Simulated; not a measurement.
# Run report: BN, geometry relaxation

BN (F-43m, 2 atoms in the cell), computed with DFT PBE, scalar-relativistic, plane waves, PAW, no spin polarisation.

The structure derives from a Materials Project entry. Figures and captions count atoms from 1; the log counts them from 0 in places.

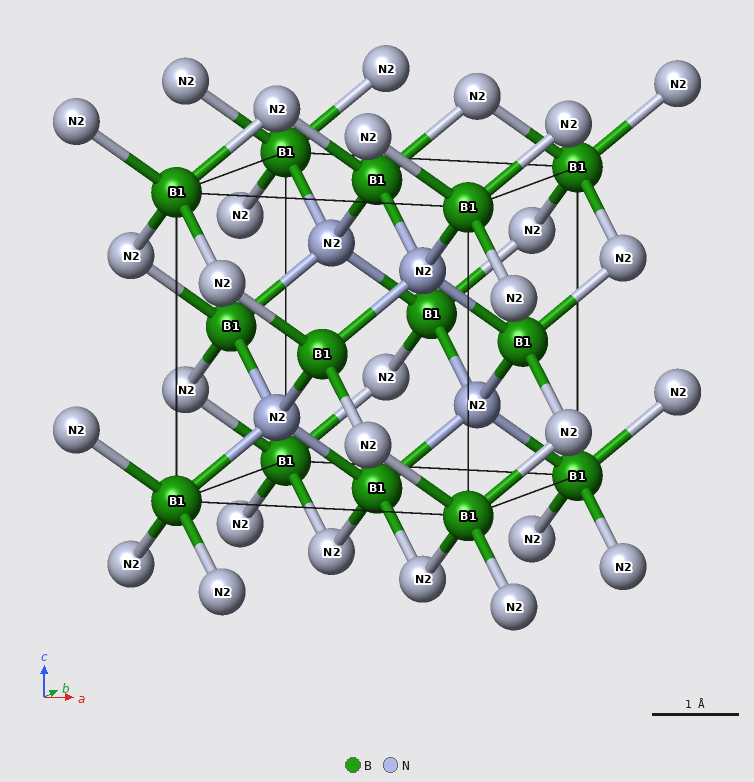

Figure 1. The structure as given in the input (ball-and-stick view of the cell 4 times as large as that of the calculation, set on its symmetry axes, seen slightly off an axis; neighbours outside the cell are drawn fainter; atoms are numbered from 1 in the order of the input). Near neighbours in the crystal (not all of them lie inside the picture): B has 4 N at 1.57 Å; N has 4 B at 1.57 Å.

## Summary

- outcome: converged
- space group (tolerance 0.01 Å): F-43m (216)
- electrons treated: 8
- free energy: −542.2757 eV
- Fermi energy: 13.282 eV
- gap on the k-point mesh: 4.46 eV
- pressure: −0.01 GPa
- final volume: 11.91 Å³
- largest force (length of the vector) at the end: under 0.001 eV/Å
- final cell: a = 2.563 Å, b = 2.563 Å, c = 2.563 Å, α = 60.00°, β = 60.00°, γ = 60.00°
- hardware: 1 thread of Oxide Virtual Turin-like (Zen 5), 32 GiB of memory available, shared host
- wall time: 2.7 s
- peak memory: 0.33 GiB

## The input
```yaml
crystal:
  lattice:
    - [0.0, 1.813001, 1.813001]
    - [1.813001, 0.0, 1.813001]
    - [1.813001, 1.813001, 0.0]
  atoms:
    - { symbol: B, position: [0.0, 0.0, 0.0] }
    - { symbol: "N", position: [0.75, 0.75, 0.75] }
basis:
  ecutwfc: 420
kpoints:
  mp_grid: { grid: [12, 12, 12] }
hamiltonian:
  xc: pbe
scf:
  occupations: { method: gaussian, width: 0.02 }
output:
  forces: true
  stress: true
  eigenvalues: true
  write_density: true
  write_potential: true
  elf: true
  volumetric_format: npy
relax:
  adjacent_minimum: "off"
  f_tol: 0.005
  max_steps: 80
  cell: { stress_tol: 0.05 }
```

Launched with:
```bash
dft run input.yaml --threads 1 --pin off --max-ram 2560MiB --backend cpu --events-out ev --progress --plain --runs-dir out
```

## The program's output
```
Engine: dft, x86_64-unknown-linux-gnu
Pseudopotentials: kind: paw
Pseudopotential: B, paw, valence charge 3, recommended cutoff 420 eV (normal), B.paw
Pseudopotential: N, paw, valence charge 5, recommended cutoff 420 eV (normal), N.paw
Functional definition: PBE
  parameter kappa = 0.804
  parameter beta = 0.06672455060314922
  exchange = pbe_x(kappa = kappa, mu = beta*pi^2/3)
  correlation = pbe_c(beta = beta)
Crystal: 2 atoms, lattice volume = 11.919 Å³
Basis set: ecut = 420 eV, 259 PW (Γ), exchange–correlation on 36×36×36 points (8 copies of the dense FFT grid, shifted against one another)
Bands: 8, of which v1, the nominal top of the filled ones, is band 4 counted from 1 (3 counted from 0)
Symmetry: 24 space group operations
Space group: F-43m (ITA 216), of the structure as read, at distance tolerance 2.3e-5 Å
k-points: 72 of 1728 (time reversal used)
Non-local potential: B, projectors of the file, l = 0: 2, l = 1: 2, l = 2: 1
Non-local potential: N, projectors of the file, l = 0: 2, l = 1: 2, l = 2: 1
PAW form: soft (Blöchl's): semilocal exchange-correlation on the pseudo side does not see the compensation charge
PAW one-centre angular grid: B, 110 points (default); XC on 64 Gauss nodes
PAW one-centre angular grid: N, 110 points (default); XC on 64 Gauss nodes
Initial density: superposition of atomic densities (neutral atoms: chi_scale 0, normalization atom), corrected by the library's trained network
Initial wavefunctions: pseudopotential atomic-orbital guess
Functional: x = pbe(κ = 0.804, μ = 0.2195149727645171), c = pbe(β = 0.06672455060314922)
SCF iter   1: F=—  HF=-542.275554 eV  |F-HF|=—  |Δ(HF+E_count)|=         —  Δρ=1.60e-3  dr2=1.67e-4  ethr=1.77e-3  ⟨swp⟩=4.9  Hψ=3722  notcnv=0
preconditioner: auto → none  [insulator: Δε(μ)=4.466 eV  Ē_g=19.882 eV  σ=0.020 eV  W_gap=1.00  n_scr=0 (ndim 8)  ℏωp=30.4 eV  f_vac=0.000  D(μ)=0.00/eV (n_scr^D=0)  ε∞_Penn≈3.3]
SCF iter   2: F=—  HF=-542.275676 eV  |F-HF|=—  |Δ(HF+E_count)|=   1.22e-4  Δρ=8.34e-4  dr2=2.36e-5  ethr=2.08e-6  ⟨swp⟩=2.1  Hψ=1430  notcnv=0
SCF iter   3: F=—  HF=-542.275717 eV  |F-HF|=—  |Δ(HF+E_count)|=   4.16e-5  Δρ=3.75e-4  dr2=5.67e-6  ethr=2.95e-7  ⟨swp⟩=2.1  Hψ=818  notcnv=0
iter 4 did not close the SCF: its close was put off for the readings that it lacked (scf_convergence_deferred on its scf_iter line)
SCF iter   4: F=-542.275732 eV  HF=-542.275732 eV  |F-HF|=1.51e-8  |Δ(HF+E_count)|=   1.44e-5  Δρ=2.42e-5  dr2=2.25e-8  ethr=7.08e-8  ⟨swp⟩=2.4  Hψ=842  notcnv=0
iter 5 did not close the SCF: its close was put off for the readings that it lacked (scf_convergence_deferred on its scf_iter line)
SCF iter   5: F=-542.275732 eV  HF=-542.275732 eV  |F-HF|=4.78e-9  |Δ(HF+E_count)|=   1.46e-8  Δρ=8.85e-6  dr2=2.43e-9  ethr=2.81e-10  ⟨swp⟩=1.9  Hψ=706  notcnv=0
SCF iter   6: F=-542.275732 eV  HF=-542.275732 eV  |F-HF|=1.34e-11  |Δ(HF+E_count)|=   5.38e-9  Δρ=4.04e-7  dr2=8.35e-12  ethr=3.04e-11  ⟨swp⟩=4.2  Hψ=2557  notcnv=0
SCF 1 converged in 6 iterations: F = -542.275732 eV  dr2 = 8.35e-12
  greatest PAW one-centre occupation: 0.786 electrons in one spin orbital (limit 2), on the N atom at site 1 (counted from 0), in its partial waves of l = 0
relax step   1: F+E_penalty+E_count = -542.27573164 eV  Δ(F+E_penalty+E_count) = +0.000e0 eV  max|allowed force component| = 3.978e-16 eV/Å  Δτ_max = 0.0000 Å  P = -0.410 GPa  Ω = 11.919 Å³  (6 SCF iters, accepted)
Crystal: 2 atoms, lattice volume = 11.911 Å³
Initial density: handed on by an earlier stage of this run
Initial wavefunctions: those handed on with the density
iter 1 solved again at ethr=3.10e-8 eV; its pass at ethr=3.10e-3 eV (dr2=2.48e-6 eV) is discarded
SCF iter   1: F=—  HF=-542.275793 eV  |F-HF|=—  |Δ(HF+E_count)|=         —  Δρ=1.53e-4  dr2=2.41e-6  ethr=3.10e-8  ⟨swp⟩=1.0  Hψ=4089  notcnv=0
preconditioner: auto → none  [insulator: Δε(μ)=4.463 eV  Ē_g=19.889 eV  σ=0.020 eV  W_gap=1.00  n_scr=0 (ndim 8)  ℏωp=30.4 eV  f_vac=0.000  D(μ)=0.00/eV (n_scr^D=0)  ε∞_Penn≈3.3]
SCF iter   2: F=—  HF=-542.275795 eV  |F-HF|=—  |Δ(HF+E_count)|=   2.57e-6  Δρ=5.72e-5  dr2=2.95e-7  ethr=3.01e-8  ⟨swp⟩=2.4  Hψ=863  notcnv=0
SCF iter   3: F=-542.275795 eV  HF=-542.275795 eV  |F-HF|=8.50e-9  |Δ(HF+E_count)|=   5.39e-8  Δρ=1.99e-5  dr2=4.20e-8  ethr=2.50e-9  ⟨swp⟩=8.0  Hψ=3482  notcnv=0
SCF 2 converged in 3 iterations: F = -542.275795 eV  dr2 = 4.20e-8
relax step   2: F+E_penalty+E_count = -542.27579523 eV  Δ(F+E_penalty+E_count) = -6.359e-5 eV  max|allowed force component| = 1.619e-16 eV/Å  Δτ_max = 0.0000 Å  P = -0.171 GPa  Ω = 11.911 Å³  energy of the carried Pulay correction = +5.001e-5 eV  (3 SCF iters, dr2 threshold 2.00e-7 eV, accepted)
Crystal: 2 atoms, lattice volume = 11.906 Å³
iter 1 solved again at ethr=2.18e-8 eV; its pass at ethr=3.10e-3 eV (dr2=1.74e-6 eV) is discarded
SCF iter   1: F=—  HF=-542.275831 eV  |F-HF|=—  |Δ(HF+E_count)|=         —  Δρ=1.27e-4  dr2=1.70e-6  ethr=2.18e-8  ⟨swp⟩=1.0  Hψ=4091  notcnv=0
preconditioner: auto → none  [insulator: Δε(μ)=4.464 eV  Ē_g=19.896 eV  σ=0.020 eV  W_gap=1.00  n_scr=0 (ndim 8)  ℏωp=30.4 eV  f_vac=0.000  D(μ)=0.00/eV (n_scr^D=0)  ε∞_Penn≈3.3]
SCF iter   2: F=—  HF=-542.275834 eV  |F-HF|=—  |Δ(HF+E_count)|=   2.78e-6  Δρ=4.98e-5  dr2=2.18e-7  ethr=2.12e-8  ⟨swp⟩=2.3  Hψ=869  notcnv=0
SCF iter   3: F=-542.275834 eV  HF=-542.275834 eV  |F-HF|=5.27e-9  |Δ(HF+E_count)|=   2.99e-8  Δρ=1.74e-5  dr2=3.19e-8  ethr=9.13e-10  ⟨swp⟩=7.2  Hψ=2674  notcnv=0
SCF 3 converged in 3 iterations: F = -542.275834 eV  dr2 = 3.19e-8
relax step   3: F+E_penalty+E_count = -542.27583376 eV  Δ(F+E_penalty+E_count) = -3.853e-5 eV  max|allowed force component| = 2.209e-16 eV/Å  Δτ_max = 0.0000 Å  P = +0.001 GPa  Ω = 11.906 Å³  energy of the carried Pulay correction = +8.574e-5 eV  (3 SCF iters, dr2 threshold 7.30e-8 eV, accepted)
Initial wavefunctions: pseudopotential atomic-orbital guess (no wavefunctions were taken with the density)
iter 1 solved again at ethr=5.34e-9 eV; its pass at ethr=3.10e-3 eV (dr2=4.27e-7 eV) is discarded
SCF iter   1: F=—  HF=-542.275682 eV  |F-HF|=—  |Δ(HF+E_count)|=         —  Δρ=2.38e-5  dr2=3.24e-8  ethr=5.34e-9  ⟨swp⟩=3.0  Hψ=5556  notcnv=0
preconditioner: auto → none  [insulator: Δε(μ)=4.463 eV  Ē_g=19.896 eV  σ=0.020 eV  W_gap=1.00  n_scr=0 (ndim 8)  ℏωp=30.4 eV  f_vac=0.000  D(μ)=0.00/eV (n_scr^D=0)  ε∞_Penn≈3.3]
SCF iter   2: F=—  HF=-542.275686 eV  |F-HF|=—  |Δ(HF+E_count)|=   3.19e-6  Δρ=1.20e-5  dr2=6.31e-9  ethr=4.05e-10  ⟨swp⟩=1.0  Hψ=576  notcnv=0
SCF iter   3: F=—  HF=-542.275686 eV  |F-HF|=—  |Δ(HF+E_count)|=   3.95e-9  Δρ=3.61e-6  dr2=1.27e-9  ethr=7.89e-11  ⟨swp⟩=2.1  Hψ=863  notcnv=0
SCF iter   4: F=-542.275686 eV  HF=-542.275686 eV  |F-HF|=1.28e-11  |Δ(HF+E_count)|=  2.52e-10  Δρ=4.89e-7  dr2=7.80e-12  ethr=1.00e-12  ⟨swp⟩=4.0  Hψ=2508  notcnv=0
SCF 4 converged in 4 iterations: F = -542.275686 eV  dr2 = 7.80e-12
relax step   4: F+E_penalty+E_count = -542.27568568 eV  Δ(F+E_penalty+E_count) = +1.481e-4 eV  max|allowed force component| = 1.978e-16 eV/Å  Δτ_max = 0.0000 Å  P = -0.011 GPa  Ω = 11.906 Å³  stress off target by 1.07e-2 GPa  SCF on the basis re-selected at this cell (its energy is not comparable with the rows above)  (4 SCF iters)
```

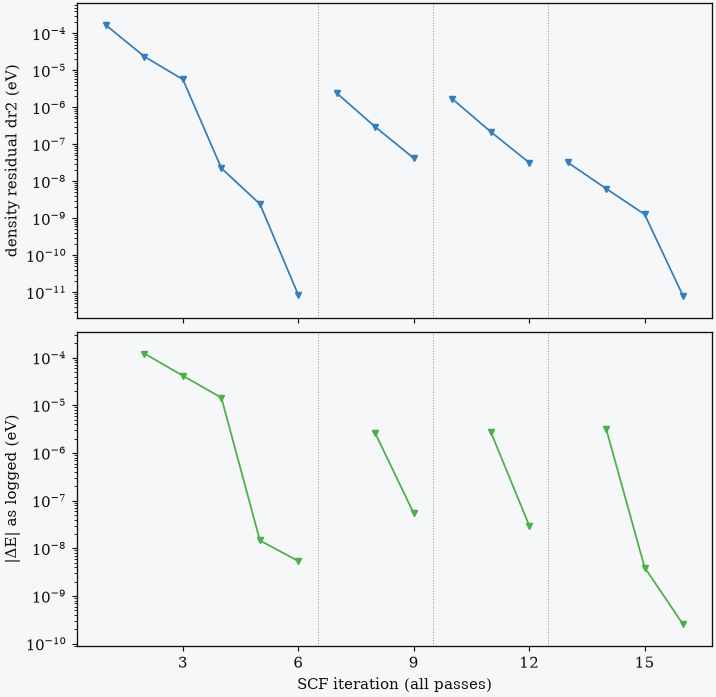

Figure 2. Convergence of the self-consistent field: density residual dr2 and size of the energy change against the SCF iteration. The dotted lines part the SCF passes of the relaxation: geometry steps, rejected trials and re-solves on a re-selected basis. The passes take 6, 3, 3 and 4 iterations.

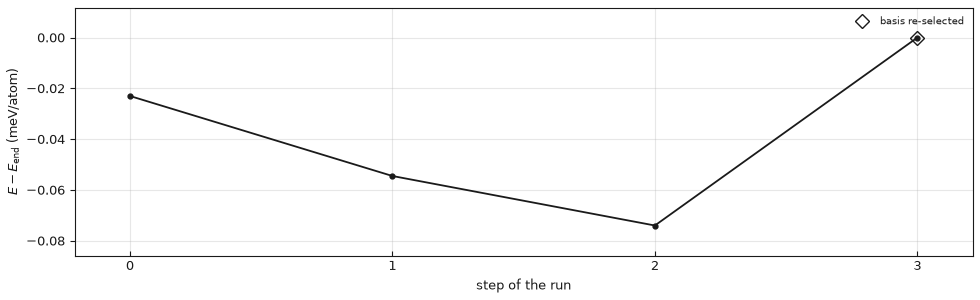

Figure 3. Progress of the relaxation, step by step (the first geometry is step 0 here and step 1 in the log). No atom moves by more than 0.005 Å relative to the cell. The energy falls by 0.1 meV per atom in 2 geometry steps. All forces vanish by symmetry, so only the cell relaxes. The pressure goes from −0.41 to −0.01 GPa. A last SCF at the same geometry on a re-selected plane-wave basis shifts the energy by +0.1 meV per atom.

```
basis re-selected at this cell: Δ(F+E_penalty+E_count) = +1.481e-4 eV, ΔP = -0.012 GPa vs the last step (what re-selecting the basis moved, of the pressure what is left beyond the Pulay correction that the steps carried, after the strain that the cell walked since its last selection, with what the two solves' SCF thresholds leave and, on support functions, any second-order correction that the steps lacked; it is no measure of the basis error at this ecutwfc). This SCF's stress stands 1.07e-2 GPa from its target on what of the cell is left free (relax.cell.stress_tol is 5.00e-2 GPa) and its largest allowed force component is 1.98e-16 eV/Å (relax.f_tol is 5.00e-3 eV/Å): within both
SCF converged after 4 iterations
Free energy (F): -542.275686 eV
Harris-Foulkes:  -542.275686 eV  (|F-HF|=1.28e-11)
Internal energy: -542.275686 eV  (E = F + TS)
E sigma→0 (E₀):  -542.275686 eV
Fermi energy:    13.282127 eV
--- Per-component energies (eV) ---
  E_band       = 25.733816
  E_kinetic    = 185.144070
  E_local      = -176.090775  (includes V_loc(G=0)·N_el)
  E_nonlocal   = 56.514380
  E_hartree    = 49.317004
  E_xc         = -93.330416
  E_vxc        = -116.077805  (∫ρ·V_xc dr)
  E_paw        = -206.404175  (= ΣΔE_a)
  E_vpaw       = -22.390178  (= ΣTr[D̂ρ^β])
  E_aug_tail   = 0.000103  (compensation charges beyond the density's cutoff)
  E_ewald      = -357.425876
  E_smearing   = -0.000000  (= −TS)
  E_closure    = -0.000000  (closes the sum)
  Σ components = -542.275686   (vs F -542.275686, Δ=0.00e0)
--- Forces (eV/Å), atoms counted from 1 ---
  atom   1  B     -0.00000000     0.00000000     0.00000000
  atom   2  N      0.00000000     0.00000000     0.00000000
  max |Σ_I F_I| component: 4.19e-16 eV/Å
--- Stress (GPa, compression-positive) ---
       -0.010652       0.000000       0.000000
       -0.000000      -0.010652       0.000000
       -0.000000       0.000000      -0.010652
  P = ⅓ Tr σ = -0.0107 GPa (-0.107 kbar)
--- Band table (eV; the first three rows and the last of 72) ---
  k-point 0: bands = ["-9.0900", "11.0507", "11.0507", "11.0507", "19.8430", "19.8430", "19.8430", "21.2424"]
  k-point 1: bands = ["-8.9220", "10.1444", "10.8722", "10.8722", "20.0355", "20.1142", "20.1142", "21.8179"]
  k-point 2: bands = ["-8.4243", "8.0574", "10.4370", "10.4370", "20.3244", "20.7452", "20.7452", "23.1623"]
  k-point 71: bands = ["-3.2497", "3.4989", "4.1478", "4.6047", "20.6218", "24.2496", "25.5125", "25.5842"]
--- Relaxed structure (3 steps of the walk, 3 accepted, 1 SCFs on fresh bases) ---
  F+E_penalty+E_count = -542.27568568 eV   max|allowed force component| = 1.978e-16 eV/Å   (the final SCF, on the basis selected at the relaxed cell)
  cell:  # Å, volume = 11.9057 Å³
    - [8.789516756744894e-34, 1.8123485120194536, 1.8123485120194536]
    - [1.8123485120194536, 4.9679877320732e-34, 1.8123485120194536]
    - [1.8123485120194536, 1.8123485120194536, 9.935975464146402e-34]
  atoms:
    - { symbol: B, position: [-1.6598256361166216e-36, -1.3997862864583438e-34, -1.2559347313282372e-34] }
    - { symbol: N, position: [0.75, 0.75, 0.75] }
```

## Trajectory as extended XYZ (Å, eV, eV/Å), 4 frames, from step=1 to step=4
```
2
Lattice="0.0000 1.8130 1.8130 1.8130 0.0000 1.8130 1.8130 1.8130 0.0000" Properties=species:S:1:pos:R:3:forces:R:3 step=1 energy=-542.27573 pressure_GPa=-0.41
B     0.0000    0.0000    0.0000    0.0000   0.0000   0.0000
N     2.7195    2.7195    2.7195    0.0000   0.0000   0.0000
2
Lattice="0.0000 1.8126 1.8126 1.8126 0.0000 1.8126 1.8126 1.8126 0.0000" Properties=species:S:1:pos:R:3:forces:R:3 step=2 energy=-542.27580 pressure_GPa=-0.17
B     0.0000    0.0000    0.0000    0.0000   0.0000   0.0000
N     2.7189    2.7189    2.7189    0.0000   0.0000   0.0000
2
Lattice="0.0000 1.8123 1.8123 1.8123 0.0000 1.8123 1.8123 1.8123 0.0000" Properties=species:S:1:pos:R:3:forces:R:3 step=3 energy=-542.27583 pressure_GPa=0.00
B     0.0000    0.0000    0.0000    0.0000   0.0000   0.0000
N     2.7185    2.7185    2.7185    0.0000   0.0000   0.0000
2
Lattice="0.0000 1.8123 1.8123 1.8123 0.0000 1.8123 1.8123 1.8123 0.0000" Properties=species:S:1:pos:R:3:forces:R:3 step=4 energy=-542.27569 pressure_GPa=-0.01
B     0.0000    0.0000    0.0000    0.0000   0.0000   0.0000
N     2.7185    2.7185    2.7185    0.0000   0.0000   0.0000
```

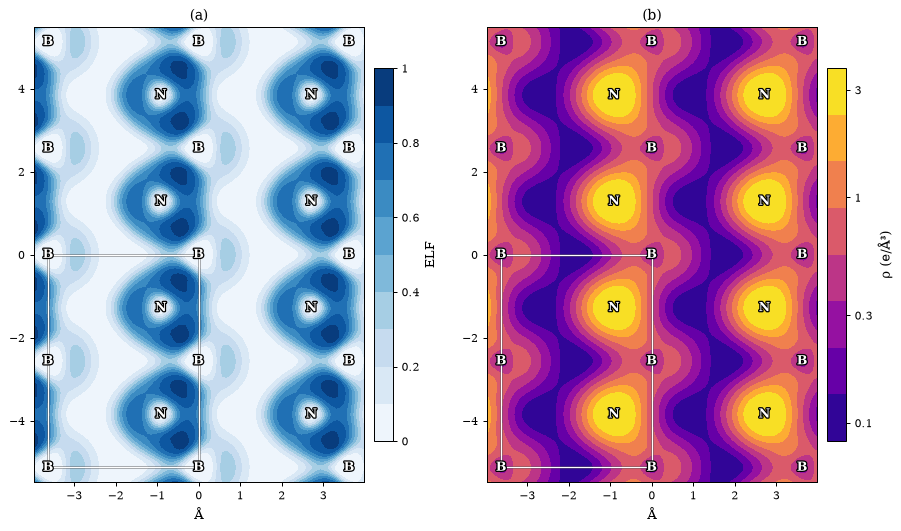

Figure 4. (a) ELF; (b) valence charge density (pseudo) on the (011) plane of the conventional cell. Atoms in the plane: B and N. B–N (1.57 Å): the density is about 1.4 e/Å³ at the midpoint; the ELF peaks at about 0.95 between the atoms (a polar covalent bond). Away from the nuclei the density in this plane falls to 0.08 e/Å³ at its lowest. The plotted fields are those of the smooth pseudo-waves, so they aren't physical inside the PAW spheres.
